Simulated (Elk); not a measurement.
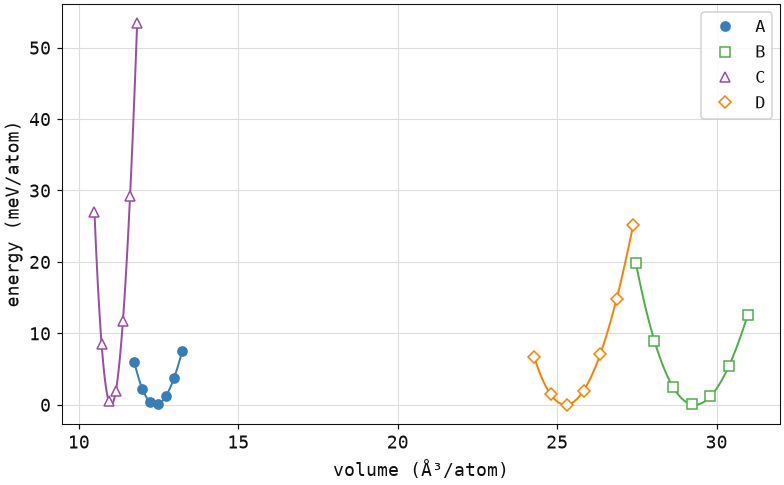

The plot gives the computed energy against volume, with one curve for each compound, for CaSe, InTe, NaF and NbC (all in space group Fm-3m (No. 225)). The labels are replaced by letters.

Computed with Elk 11.2.3 (patched build): all-electron LAPW DFT, no spin polarisation; energies at scaled volumes of the given cell, shape and fractions fixed, counted from the fit's minimum, third-order Birch-Murnaghan fit. Level: PBEsol.

- occupations: Fermi–Dirac
- smearing width: 0.05 eV
- potentials: APW+lo converged

Which letter stands for which compound?

Answer. A: NaF; B: InTe; C: NbC; D: CaSe.

Time and hardware: 4 timed runs behind this (PBEsol equation of state; inputs of 2 atoms) took 4.3 to 5.1 min of wall time each, on 2 threads of Arm Neoverse V2. The hosts were shared with other jobs, which can slow a run.
